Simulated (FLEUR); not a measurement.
# A series of single points on LiH

System: LiH (Fm-3m, 2 atoms in the cell).
Method: Kohn-Sham DFT of a periodic cell, PBE, all-electron, no spin polarisation (FLEUR MaX-R8.1 (later development tree)).

The 7 runs differ only in the geometry, by an even scaling of the cell at fixed fractional positions. The structure derives from an entry of the Crystallography Open Database.

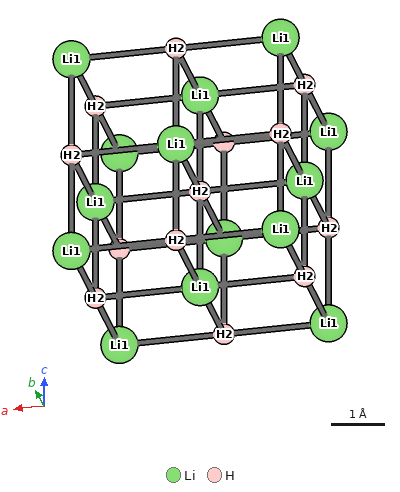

Figure 1. The structure of run 4 (ball-and-stick view of the cell 4 times as large as that of the calculation, set on its symmetry axes, seen at an oblique angle; atoms are numbered from 1 in the order of the input).

**Input of run 4**
```
<?xml version="1.0" encoding="UTF-8" standalone="no"?>
<fleurInput fleurInputVersion="0.39">
   <comment>
      LiH                                                                                                 
   </comment>
   <calculationSetup>
      <cutoffs Kmax="3.8" Gmax="14.0" GmaxXC="14.0" numbands="0"/>
      <scfLoop itmax="60" minDistance="0.00001" maxIterBroyd="15" imix="Anderson" alpha="0.05" precondParam="0.0" spinf="2.0" sdNocoIR="T"/>
      <coreElectrons ctail="T" frcor="F" kcrel="0" coretail_lmax="0"/>
      <xcFunctional name="pbe" relativisticCorrections="F"/>
      <magnetism jspins="1"/>
      <soc l_soc="F" theta="0.0" phi="0.0" spav="F"/>
      <expertModes spex="0" secvar="F"/>
      <geometryOptimization l_f="T" forcealpha="1.0" forcemix="BFGS" epsdisp="0.0005" epsforce="0.0002"/>
      <ldaU l_linMix="F" mixParam="0.05" spinf="1.0"/>
   </calculationSetup>
   <cell>
      <bzIntegration valenceElectrons="4.0" mode="hist" fermiSmearingEnergy="0.00183747">
         <kPointListSelection listName="default-1"/>
         <!-- k-points included here -->
         <xi:include xmlns:xi="http://www.w3.org/2001/XInclude" href="kpts.xml"> </xi:include>
      </bzIntegration>
      <!-- symmetry operations included here -->
      <xi:include xmlns:xi="http://www.w3.org/2001/XInclude" href="sym.xml"> </xi:include>
      <bulkLattice scale="1.0">
         <bravaisMatrix>
            <row-1>    0.0000000000000000     3.8488996842790497     3.8488996842790497</row-1>
            <row-2>    3.8488996842790497     0.0000000000000000     3.8488996842790497</row-2>
            <row-3>    3.8488996842790497     3.8488996842790497     0.0000000000000000</row-3>
         </bravaisMatrix>
      </bulkLattice>
   </cell>
   <atomSpecies>
      <species name="Lithium (Li)" element="Li" atomicNumber="3">
         <mtSphere radius="1.95" gridPoints="669" logIncrement="0.015"/>
         <atomicCutoffs lmax="8" lnonsphr="6"/>
         <electronConfig flipSpins="F">
            <coreConfig></coreConfig>
            <valenceConfig>(1s1/2) (2s1/2)</valenceConfig>
            <stateOccupation state="(2s1/2)" spinUp="0.500000" spinDown="0.500000"/>
         </electronConfig>
         <energyParameters s="2" p="2" d="3" f="4"/>
         <lo type="SCLO" l="0" n="1" eDeriv="0"/>
         <lo type="SCLO" l="1" n="2" eDeriv="2"/>
         <lo type="SCLO" l="2" n="3" eDeriv="2"/>
      </species>
      <species name="Hydrogen (H)" element="H" atomicNumber="1">
         <mtSphere radius="1.5" gridPoints="513" logIncrement="0.017"/>
         <atomicCutoffs lmax="8" lnonsphr="6"/>
         <electronConfig flipSpins="F">
            <coreConfig></coreConfig>
            <valenceConfig>(1s1/2)</valenceConfig>
            <stateOccupation state="(1s1/2)" spinUp="0.500000" spinDown="0.500000"/>
         </electronConfig>
         <energyParameters s="1" p="2" d="3" f="4"/>
         <lo type="SCLO" l="0" n="1" eDeriv="2"/>
         <lo type="SCLO" l="1" n="2" eDeriv="2"/>
      </species>
   </atomSpecies>
   <atomGroups>
      <atomGroup species="Lithium (Li)">
         <relPos label="                   1">.0000000000 .0000000000 .0000000000</relPos>
         <force calculate="T" relaxXYZ="TTT"/>
      </atomGroup>
      <atomGroup species="Hydrogen (H)">
         <relPos label="                   2">1.000/2.000 1.000/2.000 1.000/2.000</relPos>
         <force calculate="T" relaxXYZ="TTT"/>
      </atomGroup>
   </atomGroups>
   <output dos="F" band="F" slice="F">
      <checks vchk="F" cdinf="F"/>
      <bandDOS minEnergy="-.5*Htr" maxEnergy="0.5*Htr" sigma="0.015" storeEVData="T"/>
      <vacuumDOS vacdos="F" integ="F" star="F" nstars="0" locx1="0.0" locy1="0.0" locx2="0.0" locy2="0.0" nstm="0" tworkf="0.0"/>
      <unfoldingBand unfoldBand="F" supercellX="1" supercellY="1" supercellZ="1"/>
      <plotting iplot="0" polar="F">
         <plot TwoD="T" vec1="  1.0  0.0  0.0" vec2="  0.0  1.0  0.0" vec3="  0.0  0.0  1.0" zero="  0.0  0.0  0.0" file="plot"/>
      </plotting>
      <chargeDensitySlicing numkpt="0" minEigenval="0.0" maxEigenval="0.0" nnne="0" pallst="F"/>
      <specialOutput eonly="F"/>
      <moessbauerParams electricFieldGradient="T" isomerShift="T" coreHyperfine="T" valenceHyperfine="T"/>
      <magneticCircularDichroism mcd="F" energyLo="-10.0" energyUp="0.0"/>
   </output>
  <!-- We include the file relax.xml here to enable relaxations (see documentation) -->
  <xi:include xmlns:xi="http://www.w3.org/2001/XInclude" href="relax.xml"> <xi:fallback/> </xi:include>
</fleurInput>
```

Command:
```bash
inpgen -f crystal.txt -profile fastHighL; fleur_MPI
```

Lattice vectors (Å) and fractional positions of run 4:
```
   0.000000    2.036750    2.036750
   2.036750    0.000000    2.036750
   2.036750    2.036750    0.000000
Li  0.000000  0.000000  0.000000
H   0.500000  0.500000  0.500000
```

Run 3 has the same physical settings and fractional positions; its lattice vectors (Å) are:
```
   0.000000    2.023080    2.023080
   2.023080    0.000000    2.023080
   2.023080    2.023080    0.000000
```

**Results, with one run withheld**

| run | volume per atom (Å³) | free energy per atom, from the lowest run given (meV) | gap on the mesh (eV) |
| --- | --- | --- | --- |
| 1 | 7.942 | 0.05 | 3.17 |
| 2 | 8.111 | 0.00 | 3.18 |
| 3 | 8.280 | ? | ? |
| 4 | 8.449 | 2.15 | 3.20 |
| 5 | 8.618 | 4.22 | 3.21 |
| 6 | 8.787 | 6.88 | 3.22 |
| 7 | 8.956 | 10.09 | 3.23 |

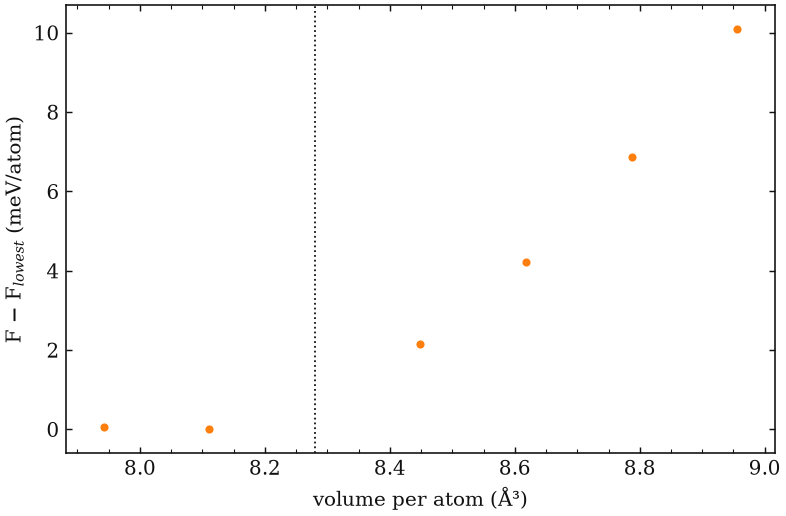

Figure 2. Free energy per atom of the runs given; the dotted line marks run 3.

Estimate the energy of run 3 from the others.

A cubic polynomial in V^(−2/3) (the Birch–Murnaghan form), fitted to the 6 runs given, misses them by under 0.01 meV per atom. With x = V^(−2/3) − 0.24077 Å⁻², it reads F = 2.311 − 566.73 x + 34115 x² − 56340 x³ (meV per atom). At run 3 it gives 0.72 meV per atom, and the run itself gives 0.73. The fit has its minimum at 8.036 Å³ per atom, where V d²F/dV² gives 36 GPa: the bulk modulus at this level, since symmetry fixes the shape and the positions. The gap on the mesh goes, without turning, from 3.17 eV in run 1 to 3.23 eV in run 7; run 3 has 3.19 eV. These are gaps of this functional on this mesh, which can miss the band edges; they aren't the measured gap.

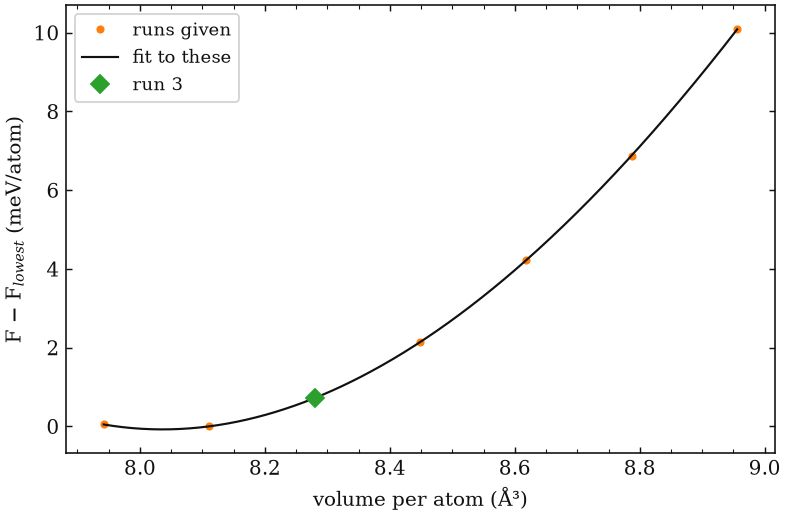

Figure 3. The fit and the withheld run.

**End of the output (run 3)**
```
[...]
Nuclear radius smaller than smallest radial mesh point for atom type 1 -- skipping its core isomer shift
Nuclear radius smaller than smallest radial mesh point for atom type 2 -- skipping its core isomer shift
Nuclear radius smaller than smallest radial mesh point for atom type 1 -- skipping its isomer shift
Nuclear radius smaller than smallest radial mesh point for atom type 2 -- skipping its isomer shift

 Iteration:     8   Distance:       0.00154827 me/bohr^3
Nuclear radius smaller than smallest radial mesh point for atom type 1 -- skipping its core isomer shift
Nuclear radius smaller than smallest radial mesh point for atom type 2 -- skipping its core isomer shift
Nuclear radius smaller than smallest radial mesh point for atom type 1 -- skipping its isomer shift
Nuclear radius smaller than smallest radial mesh point for atom type 2 -- skipping its isomer shift

 Iteration:     9   Distance:       0.00116776 me/bohr^3
Nuclear radius smaller than smallest radial mesh point for atom type 1 -- skipping its core isomer shift
Nuclear radius smaller than smallest radial mesh point for atom type 2 -- skipping its core isomer shift
Nuclear radius smaller than smallest radial mesh point for atom type 1 -- skipping its isomer shift
Nuclear radius smaller than smallest radial mesh point for atom type 2 -- skipping its isomer shift

 Iteration:    10   Distance:       0.00005460 me/bohr^3
Nuclear radius smaller than smallest radial mesh point for atom type 1 -- skipping its core isomer shift
Nuclear radius smaller than smallest radial mesh point for atom type 2 -- skipping its core isomer shift
Nuclear radius smaller than smallest radial mesh point for atom type 1 -- skipping its isomer shift
Nuclear radius smaller than smallest radial mesh point for atom type 2 -- skipping its isomer shift

 Iteration:    11   Distance:       0.00003839 me/bohr^3
Nuclear radius smaller than smallest radial mesh point for atom type 1 -- skipping its core isomer shift
Nuclear radius smaller than smallest radial mesh point for atom type 2 -- skipping its core isomer shift
Nuclear radius smaller than smallest radial mesh point for atom type 1 -- skipping its isomer shift
Nuclear radius smaller than smallest radial mesh point for atom type 2 -- skipping its isomer shift

 Iteration:    12   Distance:       0.00000060 me/bohr^3

 ********************************************************************
 Run finished successfully
 Stop message:
   all done
 ********************************************************************
```

Wall times with 2 atoms in the input: PBE equation of state (6 runs), 7.1 to 7.8 s each; PBE single point, 14 s. They ran on one thread of Arm Neoverse V1. This isn't a like-for-like benchmark. The hosts were shared with other jobs, which can slow a run.
